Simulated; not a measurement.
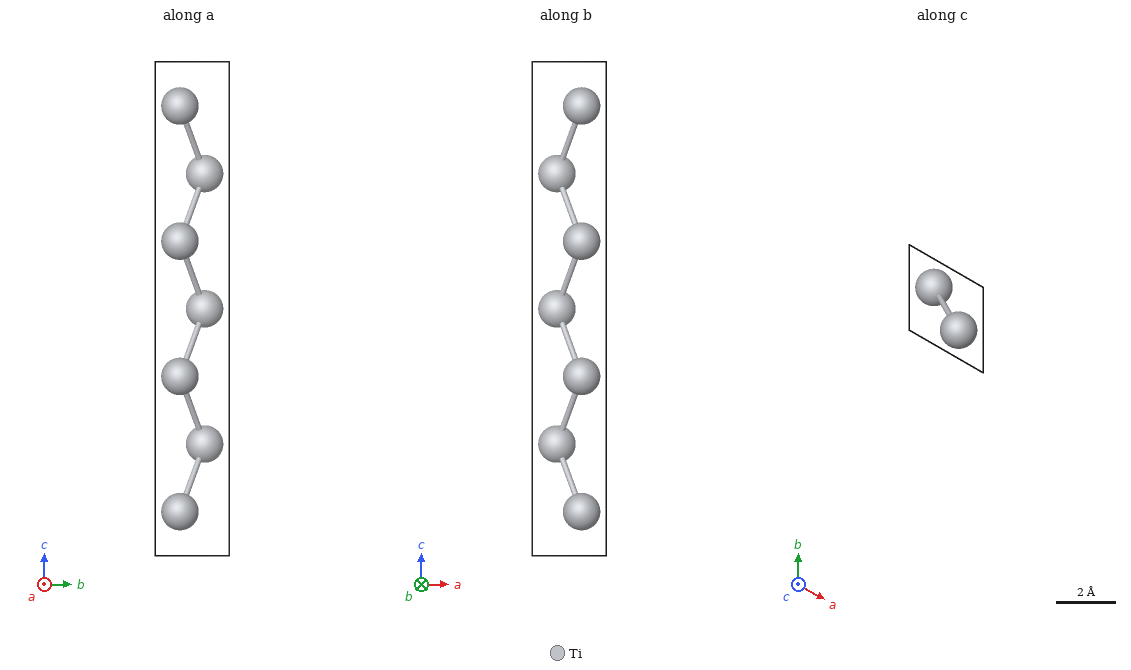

Structure drawing (ball-and-stick), viewed along the a axis, along the b axis and along the c axis. The lines enclose the conventional unit cell; boundary atoms appear with their images.

Bond cut-offs: Ti–Ti up to 3.18 Å (cut-off distances).

Determine the atoms per cell.

7 (titanium), counting shared atoms by their share.

Which of the Bravais lattices applies?

Primitive hexagonal.

State the space group and its number.

P-6m2 (No. 187), with Ti on 2i, Ti on 2h, Ti on 2i and Ti on 1d.

Does the bonding give isolated units, chains, sheets or a framework?

The bonds build a three-dimensional framework.

The structure was taken from a structure based on an entry of the Crystallography Open Database, from which, or from its relaxed cell, a slab was cut. Earlier steps of the study may have refined or changed the cell and positions. It was run through an electronic-structure code as a DFT input.

Cost: the PBEsol single point behind this (7 atoms in its input) took 19 s of wall time on one thread of Arm Neoverse V1, with a peak memory of 0.35 GiB. The host was shared, so the time is rough. The program was a development build.
